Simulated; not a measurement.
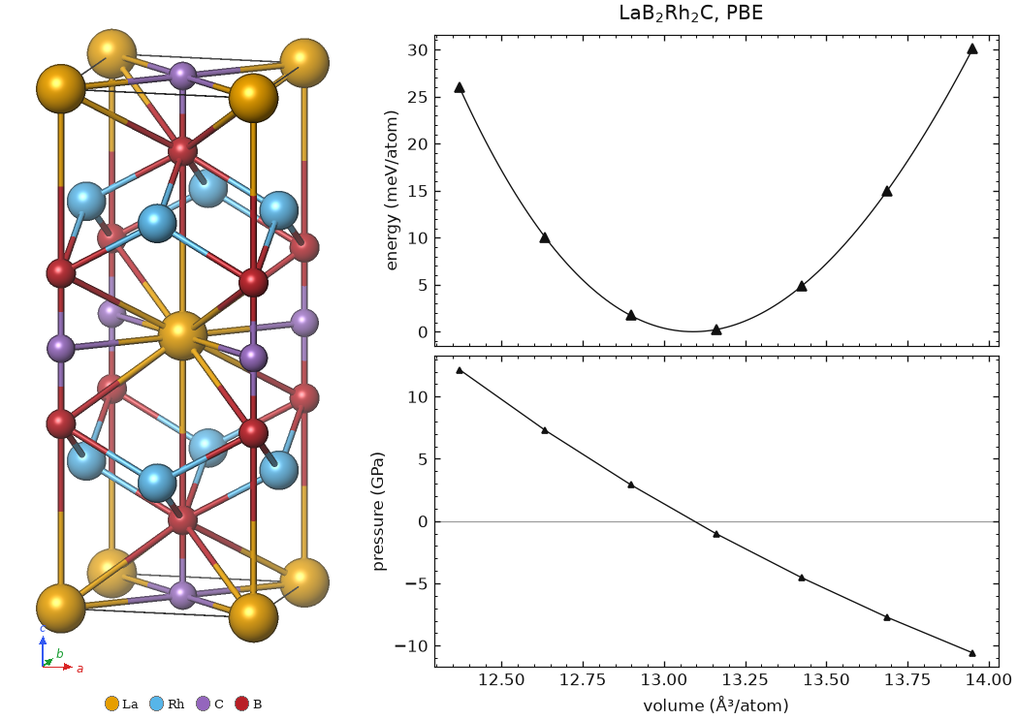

Caption: Energy and pressure against volume for LaB₂Rh₂C, space group I4/mmm (No. 139). The conventional cell is drawn beside the plot.

A third-order Birch–Murnaghan fit gives V0 = 13.09 Å³/atom, B0 = 191 GPa and B′ = 4.3. The energy is 25.95 meV/atom at volume 12.37 Å³/atom and 30.08 meV/atom at 13.95 Å³/atom; the lowest computed point is at volume 13.16 Å³/atom (0.22 meV/atom), in a single well. The pressure falls from 12.15 GPa at volume 12.37 Å³/atom to −10.59 GPa at 13.95 Å³/atom, and changes sign near 13.09 Å³/atom.

How it was computed, with an electronic-structure code: plane-wave DFT, no spin polarisation; energies at scaled volumes of the given cell, shape and fractions fixed, counted from the fit's minimum, third-order Birch-Murnaghan fit. Level: PBE.

- k mesh: 10×10×10
- occupations: Fermi–Dirac
- smearing width: 0.05 eV
- potentials: built-in PAW
- wave cutoff: 420 eV
- density cutoff: 1680 eV

Structure:
```yaml
crystal:
  lattice:
    - [-1.95224, 1.95224, 5.17988]
    - [1.95224, -1.95224, 5.17988]
    - [1.95224, 1.95224, -5.17988]
  atoms:
    - { symbol: La, position: [0.00000, 0.00000, 0.00000] }
    - { symbol: Rh, position: [0.75000, 0.25000, 0.50000] }
    - { symbol: Rh, position: [0.25000, 0.75000, 0.50000] }
    - { symbol: C, position: [0.50000, 0.50000, 0.00000] }
    - { symbol: B, position: [0.64497, 0.64497, 0.00000] }
    - { symbol: B, position: [0.35503, 0.35503, 0.00000] }
```

Limits of the calculation: the atomic fractions, and in a volume scan the shape, are frozen while scaling, which makes layered, chain and framework solids too stiff.

The PBE equation of state behind this (6 atoms in its input) took 30 s of wall time on 2 threads of Intel Xeon Platinum 8581C (Emerald Rapids). The host was shared, so the time is rough. The program was a development build.
